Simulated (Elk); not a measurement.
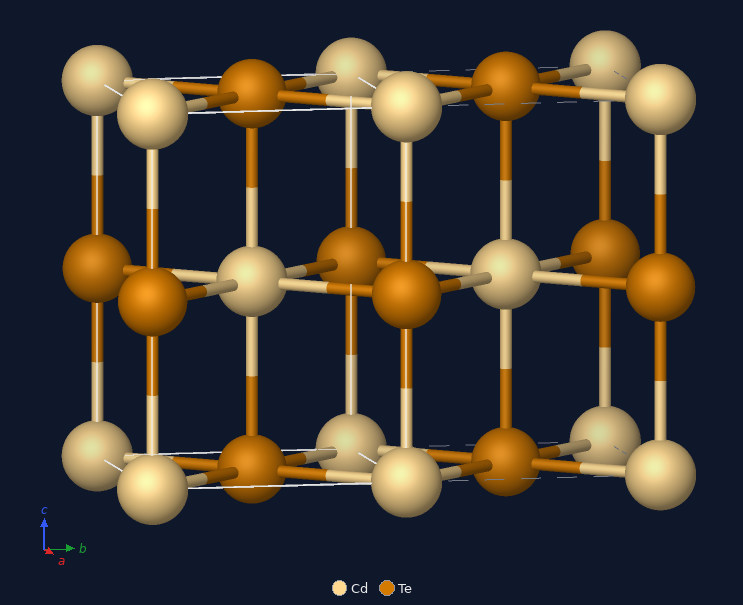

Structure drawing (ball-and-stick), viewed slightly off an axis. 1×2×1 cells are drawn; the solid outline is the conventional unit cell. Cell: a = 4.337 Å, b = 4.337 Å, c = 6.317 Å, α = 90.00°, β = 90.00°, γ = 90.00°.

In words:

Chemical formula CdTe. Its lattice is body-centred tetragonal, its space group I4/mmm (No. 139). Cell content: 2 Cd, 2 Te, that is 2 formula units. Each Cd atom is coordinated by six Te in an octahedral arrangement at about 3.1 to 3.2 Å. Te is linked to six Cd in an octahedral arrangement at about 3.1 to 3.2 Å. The bonds build a three-dimensional framework.

Provenance: a structure listed in the Materials Project. The cell was then strained or its atoms displaced on purpose. It was run through Elk as a DFT input.

Run time: the Elk run behind this (2 atoms in its input) needed 43 s (wall time) on one thread of Arm Neoverse V1. The command was `OMP_NUM_THREADS=1 elk`. The host was shared with other jobs.
